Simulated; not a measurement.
Geometry relaxation, with input and output: Ta (part 2 of 2)

Continued. System: Ta (slab, 3 atoms in the cell). Method: DFT PBE, scalar-relativistic, plane waves, PAW, PAW set soft_1, no spin polarisation; cutoff 420 eV, 12×12×1 k-mesh, Gaussian smearing of 0.1 eV. The structure derives from an entry of the Crystallography Open Database. The input holds or restrains some coordinates.

Geometry of the input (Å; fractional positions):
```
2.9862  0.0000  0.0000
-1.4931  2.5861  0.0000
0.0000  0.0000  18.8764
Ta 0.6667  0.3333  0.3708
Ta 0.3333  0.6667  0.5000
Ta 0.0000  0.0000  0.6292
```

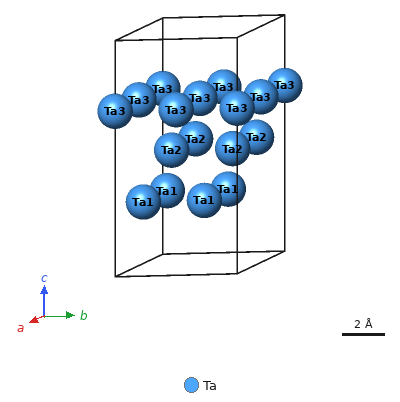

*The geometry at step 2 of the log (spheres-only view of the 2 × 2 repeat of the cell, with the vacuum cut short, seen slightly off an axis; atoms are numbered from 1 in the order of the input).*

### Output, continued
```
SCF iter   1: F=—  HF=-29796.732391 eV  |F-HF|=—  |Δ(HF+E_count)|=         —  Δρ=6.03e-3  dr2=7.20e-1  ethr=1.37e-3  p=0.000 e·Å  D=2.91e-4 V/Å  ΔV_dip=-0.01 eV  dr2_dipole=2.92e-1  V_vac-E_F(+/−)=4.64/4.65 eV  ⟨swp⟩=1.0  Hψ=1767  notcnv=0  defer=1
efield: sawtooth ramp at fractional position 0.9800 (handed on by an earlier solve), width 0.0400; the density the first Hamiltonian is built on has a dipole p = 0.000 e·Å; the dipole correction subtracts the counter field D = 2.91e-4 V/Å, which shifts the + side's vacuum level by -0.01 eV against the − side's; the planar-averaged density in the ramp window peaks in size at 4.0e-6 e/Å³
preconditioner: auto → LDOS  [metal: Δε(μ)=0.042 eV  Ē_g=3.397 eV  σ=0.100 eV  W_gap=0.23  n_scr=12 (ndim 8)  ℏωp=11.9 eV  f_vac=0.517  D(μ)=5.07/eV (n_scr^D=32)  β→1.0]
SCF iter   2: F=—  HF=-29796.719151 eV  |F-HF|=—  |Δ(HF+E_count)|=   1.32e-2  Δρ=1.74e-3  dr2=3.90e-2  ethr=1.37e-3  p=-0.004 e·Å  D=-4.58e-3 V/Å  ΔV_dip=0.09 eV  dr2_dipole=1.23e-2  V_vac-E_F(+/−)=4.75/4.67 eV  ⟨swp⟩=1.7  Hψ=475  notcnv=0  defer=1
SCF iter   3: F=—  HF=-29796.715930 eV  |F-HF|=—  |Δ(HF+E_count)|=   3.22e-3  Δρ=6.95e-4  dr2=4.07e-3  ethr=1.00e-4  p=-0.001 e·Å  D=-1.21e-3 V/Å  ΔV_dip=0.02 eV  dr2_dipole=3.93e-4  V_vac-E_F(+/−)=4.69/4.66 eV  ⟨swp⟩=2.2  Hψ=666  notcnv=0  defer=1
SCF iter   4: F=—  HF=-29796.715518 eV  |F-HF|=—  |Δ(HF+E_count)|=   4.12e-4  Δρ=1.61e-4  dr2=1.55e-4  ethr=1.04e-5  p=-0.001 e·Å  D=-1.34e-3 V/Å  ΔV_dip=0.03 eV  dr2_dipole=7.90e-6  V_vac-E_F(+/−)=4.69/4.66 eV  ⟨swp⟩=2.6  Hψ=730  notcnv=0  defer=1
SCF iter   5: F=—  HF=-29796.715524 eV  |F-HF|=—  |Δ(HF+E_count)|=   6.03e-6  Δρ=5.48e-5  dr2=1.13e-5  ethr=3.98e-7  p=-0.001 e·Å  D=-6.63e-4 V/Å  ΔV_dip=0.01 eV  dr2_dipole=8.50e-7  V_vac-E_F(+/−)=4.68/4.66 eV  ⟨swp⟩=2.1  Hψ=631  notcnv=0  defer=1
SCF iter   6: F=—  HF=-29796.715526 eV  |F-HF|=—  |Δ(HF+E_count)|=   2.07e-6  Δρ=1.92e-5  dr2=1.90e-6  ethr=2.90e-8  p=-0.000 e·Å  D=-2.69e-4 V/Å  ΔV_dip=0.01 eV  dr2_dipole=1.05e-6  V_vac-E_F(+/−)=4.67/4.66 eV  ⟨swp⟩=2.3  Hψ=689  notcnv=0  defer=1
SCF iter   7: F=—  HF=-29796.715526 eV  |F-HF|=—  |Δ(HF+E_count)|=   1.07e-7  Δρ=5.88e-6  dr2=1.11e-7  ethr=4.86e-9  p=-0.000 e·Å  D=-8.16e-5 V/Å  ΔV_dip=0.00 eV  dr2_dipole=1.11e-9  V_vac-E_F(+/−)=4.67/4.66 eV  ⟨swp⟩=2.7  Hψ=765  notcnv=0  defer=1
SCF iter   8: F=-29796.715526 eV  HF=-29796.715526 eV  |F-HF|=4.87e-8  |Δ(HF+E_count)|=   1.35e-7  Δρ=2.03e-6  dr2=4.54e-8  ethr=2.56e-10  p=-0.000 e·Å  D=-3.41e-5 V/Å  ΔV_dip=0.00 eV  dr2_dipole=1.07e-8  V_vac-E_F(+/−)=4.66/4.66 eV  ⟨swp⟩=8.1  Hψ=2094  notcnv=0
SCF 3 converged in 8 iterations: F = -29796.715526 eV  dr2 = 4.54e-8
relax step   3: F+E_penalty+E_count = -29796.71552594 eV  Δ(F+E_penalty+E_count) = -6.021e-3 eV  max|allowed force component| = 1.143e-2 eV/Å  Δτ_max = 0.0688 Å  (8 SCF iters, accepted)
```

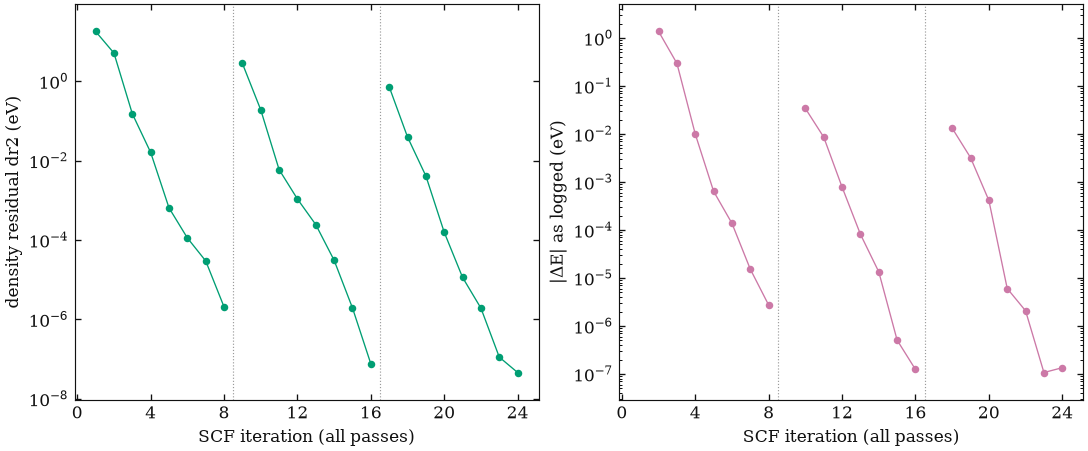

*Convergence of the self-consistent field: density residual dr2 and size of the energy change against the SCF iteration. The dotted lines part the SCF passes of the relaxation: geometry steps, rejected trials and re-solves on a re-selected basis.*

The passes take 8, 8 and 8 iterations.

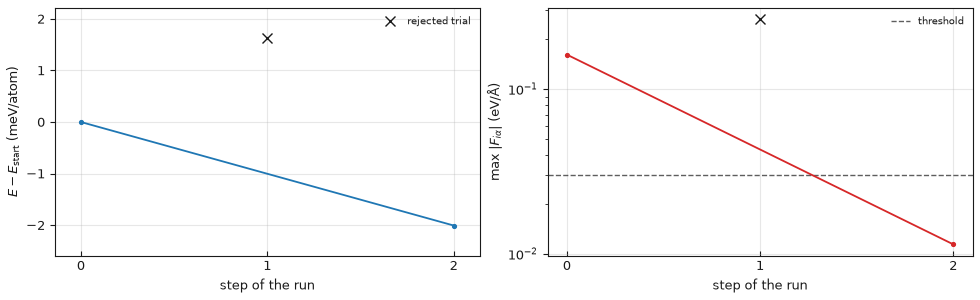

*Progress of the restrained relaxation, step by step (the first geometry is step 0 here and step 1 in the log).*

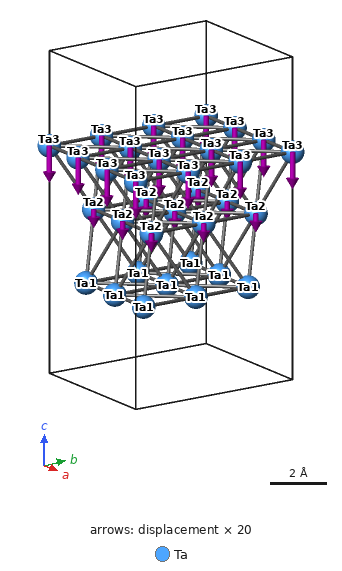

*The starting structure with the displacements as pink arrows, magnified 20 times (ball-and-stick view of the 3 × 3 repeat of the cell, with the vacuum cut short, seen slightly off an axis).*

Over 2 geometry steps the energy falls by 2.0 meV per atom. The largest force component goes from 0.16 to 0.011 eV/Å. The line search rejected the trial step at point 1 (counted from 0) and went back. The largest move is that of Ta3, 0.069 Å. The cell stays as it was. Distances before and after: Ta1–Ta2 2.986 → 2.958 Å. (Atoms are counted from 1 in the order of the input.)

```
SCF converged after 8 iterations
Free energy (F): -29796.715526 eV
Harris-Foulkes:  -29796.715526 eV  (|F-HF|=4.87e-8)
Internal energy: -29796.689273 eV  (E = F + TS)
E sigma→0 (E₀):  -29796.702400 eV
Entropy (-TS):   -0.026253 eV (-8.751 meV/atom)
Fermi energy:    4.273558 eV
Dipole field:    D = -0.000197 V/Å  (p = -0.000159 e·Å, saw-weighted, corrected)
Work function:   Φ+ = 4.6660 eV   Φ− = 4.6623 eV
Levels:          The Fermi level and band energies are counted from a zero that moves with the ramp; work functions are not
--- Per-component energies (eV) ---
  E_band       = -887.851507
  E_kinetic    = 1170.657115
  E_local      = -24032.192241  (includes V_loc(G=0)·N_el)
  E_nonlocal   = -33.132990
  E_hartree    = 11504.619120
  E_xc         = -958.571220
  E_vxc        = -693.954161  (∫ρ·V_xc dr)
  E_paw        = -24913.270611  (= ΣΔE_a)
  E_vpaw       = -308.459317  (= ΣTr[D̂ρ^β])
  E_aug_tail   = 0.000276  (compensation charges beyond the density's cutoff)
  E_efield     = 0.000000  (sawtooth field / dipole correction)
  E_vefield    = -0.000265  (∫n·V_field dr)
  E_ewald      = 7465.201278
  E_smearing   = -0.026253  (= −TS)
  E_closure    = -0.000000  (closes the sum)
  Σ components = -29796.715526   (vs F -29796.715526, Δ=0.00e0)
--- Forces (eV/Å), atoms counted from 1 ---
  atom   1  Ta     0.00000000    -0.00000000     0.00813730
  atom   2  Ta     0.00000000     0.00000000     0.00337143
  atom   3  Ta     0.00000000     0.00000000    -0.01142573
  max |Σ_I F_I| component: 8.30e-5 eV/Å
--- Band table (eV; the first three rows and the last of 19) ---
  k-point 0: bands = ["-63.5270", "-63.5109", "-63.4367", "-30.4284", "-30.1081", "-29.6556", "-29.5961", "-29.5961", "-29.5395", "-29.5395", "-29.4892", "-29.4892", "-3.2697", "-1.6164", "-0.5762", "3.6257", "4.0304", "4.2879", "4.5696", "4.5696", "4.8336", "4.8759", "4.8759", "5.1157"]
  k-point 1: bands = ["-63.5224", "-63.5071", "-63.4337", "-30.4117", "-30.1072", "-29.6829", "-29.6432", "-29.6118", "-29.5707", "-29.5518", "-29.5399", "-29.4982", "-3.0299", "-1.3764", "-0.3211", "3.5084", "3.8870", "4.1724", "4.3198", "4.7459", "4.7820", "4.8295", "4.9977", "5.0240"]
  k-point 2: bands = ["-63.5097", "-63.4966", "-63.4254", "-30.3660", "-30.1130", "-29.8036", "-29.7592", "-29.6761", "-29.6536", "-29.6103", "-29.5853", "-29.5236", "-2.3619", "-0.7320", "0.3632", "3.0878", "3.3660", "3.6476", "4.2271", "4.3044", "4.7714", "5.1476", "5.3381", "5.3867"]
  k-point 18: bands = ["-63.4465", "-63.4464", "-63.3877", "-30.2293", "-30.2292", "-30.2130", "-30.0750", "-30.0542", "-30.0541", "-29.8542", "-29.8541", "-29.7162", "1.7432", "1.8109", "1.8121", "2.4920", "2.4926", "3.6832", "4.0495", "4.0496", "4.0927", "4.1897", "6.5958", "6.5968"]
--- Relaxed structure (3 steps of the walk, 2 accepted, 0 SCFs on fresh bases) ---
  F+E_penalty+E_count = -29796.71552594 eV   max|allowed force component| = 1.143e-2 eV/Å
  atoms:
    - { symbol: Ta, position: [0.6666666666666665, 0.33333333333333326, 0.370833184] }
    - { symbol: Ta, position: [0.33333333333333326, 0.6666666666666665, 0.4981620205745305] }
    - { symbol: Ta, position: [-1.7060055726344012e-18, -1.1915542030290502e-33, 0.6255204684706289] }
```

### Trajectory as extended XYZ (Å, eV, eV/Å), 3 frames, from step=1 to step=3
```
3
Lattice="2.9862 0.0000 0.0000 -1.4931 2.5861 0.0000 0.0000 0.0000 18.8764" Properties=species:S:1:pos:R:3:forces:R:3 step=1 energy=-29796.70950
Ta    1.4931    0.8620    7.0000    0.0000   0.0000   0.1624
Ta    0.0000    1.7241    9.4382    0.0000   0.0000  -0.0002
Ta    0.0000    0.0000   11.8764    0.0000   0.0000  -0.1619
3
Lattice="2.9862 0.0000 0.0000 -1.4931 2.5861 0.0000 0.0000 0.0000 18.8764" Properties=species:S:1:pos:R:3:forces:R:3 step=2 energy=-29796.70459 accepted=F
Ta    1.4931    0.8620    7.0000    0.0000   0.0000  -0.2379
Ta    0.0000    1.7241    9.3586    0.0000   0.0000  -0.0292
Ta    0.0000    0.0000   11.7127    0.0000   0.0000   0.2671
3
Lattice="2.9862 0.0000 0.0000 -1.4931 2.5861 0.0000 0.0000 0.0000 18.8764" Properties=species:S:1:pos:R:3:forces:R:3 step=3 energy=-29796.71553
Ta    1.4931    0.8620    7.0000    0.0000   0.0000   0.0081
Ta    0.0000    1.7241    9.4035    0.0000   0.0000   0.0034
Ta    0.0000    0.0000   11.8076    0.0000   0.0000  -0.0114
```

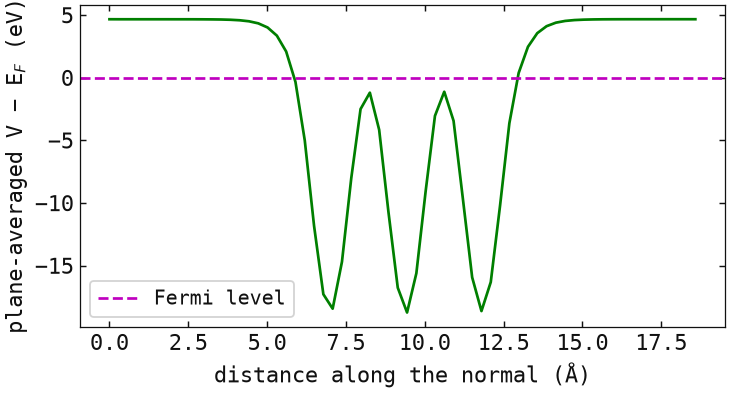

*Plane average of the electrostatic potential energy of an electron across the cell, from the Fermi level.*

The vacuum level lies 4.67 eV above the Fermi level.

A run of the PBE relaxation behind this (3 atoms in its input) took 18 s (wall time) on one thread of Intel Xeon Platinum 8259CL (Skylake/Cascade Lake), with a peak memory of 0.42 GiB. The command was `dft run input.yaml --threads 1 --pin off --max-ram 3072MiB --backend cpu --events-out ev --progress --plain --runs-dir out`. The host was shared, so the time is rough. The program was a development build.
